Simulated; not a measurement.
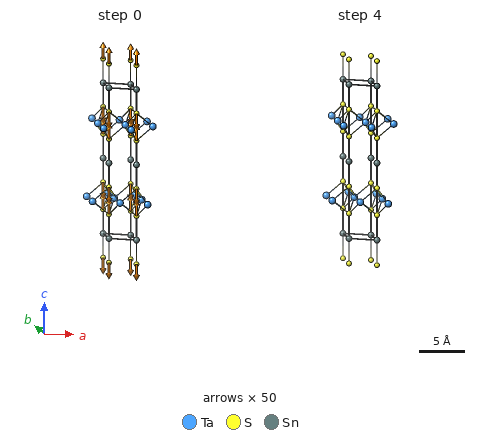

The structure of a crystal of TaSnS2 (set up in P6_3/mmc) before (left) and after (right) a relaxation, at one scale. The orange arrows give the displacements (the part carried along by the change of the cell is left out), magnified 50 times.

Style: ball-and-stick. Shown: the cell of the calculation, reduced to other axes, slightly off an axis. Lengths and directions refer to the drawn axes.

Computed with DFT, PAW plane waves, r2SCAN.

Input
```yaml
crystal:
  lattice:
    - [1.634068, 2.830288, 0.0]
    - [-1.634068, 2.830288, 0.0]
    - [0.0, 0.0, 17.242443]
  atoms:
    - { symbol: Ta, position: [0.3333, 0.3334, 0.25] }
    - { symbol: Ta, position: [0.6666, 0.6667, 0.75] }
    - { symbol: S, position: [0.0, 0.0, 0.16] }
    - { symbol: S, position: [0.0, 0.0, 0.66] }
    - { symbol: S, position: [0.0, 0.0, 0.34] }
    - { symbol: S, position: [0.0, 0.0, 0.84] }
    - { symbol: Sn, position: [0.0, 0.0, 0.0] }
    - { symbol: Sn, position: [0.0, 0.0, 0.5] }
  symmetry: { tolerance: 0.0003 }
kpoints:
  mp_grid: { grid: [6, 6, 1], shift: [0, 0, 0] }
magnetization:
  spin_polarized: false
scf:
  occupations: { method: gaussian, width: 0.0338 }
hamiltonian:
  pseudopotentials: { kind: paw }
  xc: r2scan
basis:
  ecutwfc: 500
output:
  forces: true
  stress: true
  eigenvalues: true
  write_density: true
  write_potential: true
  elf: true
  volumetric_format: npy
relax:
  max_steps: 40
  cell: {}
```

Launched with:
```bash
dft run input.yaml --threads 1 --pin off --max-ram 2560MiB --backend cpu --events-out ev --progress --plain --runs-dir out
```

Question: Summarise the run.

Answer: The largest moves relative to the cell, 0.039 Å, are those of S3, S4, S5 and S6. S6 goes along −c. Ta and Sn stay in place. Cell: a = b 3.268 → 3.328 Å (+1.8 %), c 17.242 → 17.631 Å (+2.3 %). Volume +6.0 %. Among the contacts that change: S3–Sn7 2.759 → 2.860 Å, Ta1–Ta1 3.268 → 3.328 Å, Ta1–S3 2.443 → 2.467 Å. The space group stays P6_3/mmc (No. 194). After 2 accepted moves (4 points after the start) the energy has fallen by 0.129 eV per cell of the calculation. The largest force component goes from 0.15 to 0.00048 eV/Å. The pressure goes from 4.96 to 0.02 GPa. The line search rejected the trial step at point 1 of the run, counted from 0. The SCF was repeated once at an unchanged geometry on a basis and grid sized afresh for the cell, which shifted the energy by 1.5 meV per cell of the calculation at most.

The run behind this (8 atoms in its input) took 39 s of wall time on one thread of Intel Xeon 6975P-C (Granite Rapids), with a peak memory of 0.88 GiB. The host was shared with other jobs. The program was a development build.
